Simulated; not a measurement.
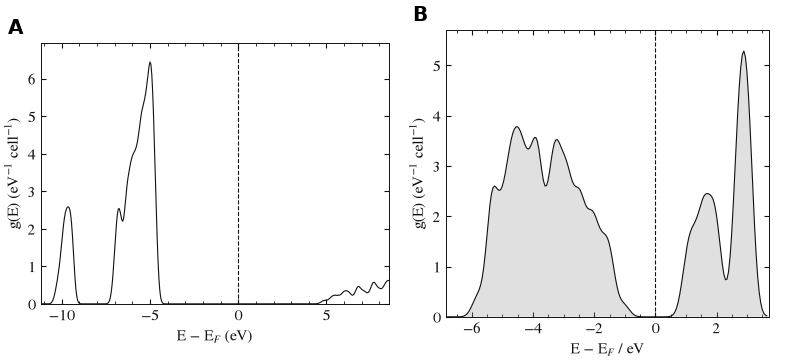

Two computed total densities of states (energies from the Fermi level, put mid-gap where there is a gap; curves built from the levels of the k mesh are broadened by Gaussians of 0.3 to 0.4 eV).

### Match each plot to its system.
1. LiHF₂, space group R-3m, 4 atoms in the cell; r2SCAN+rVV10, the program
2. ZrS₂, space group P-3m1 (No. 164), 3 atoms in the cell, 1T (CdI2) bulk type, epitaxial (xy) strain +3.0%; HSE06, the program

A is 1 (LiHF₂: gap 9.1 eV, 4 atoms in the cell); B is 2 (ZrS₂: gap 1.8 eV, 3 atoms in the cell).

Cost: of two timed runs behind this, the shorter needed 9.8 s of wall time and the longer 3 min, on 2 to 4 threads of Intel Xeon at 2.5 GHz (Skylake/Cascade Lake) or Intel Xeon at 2.7 GHz. Shared hosts; development build.
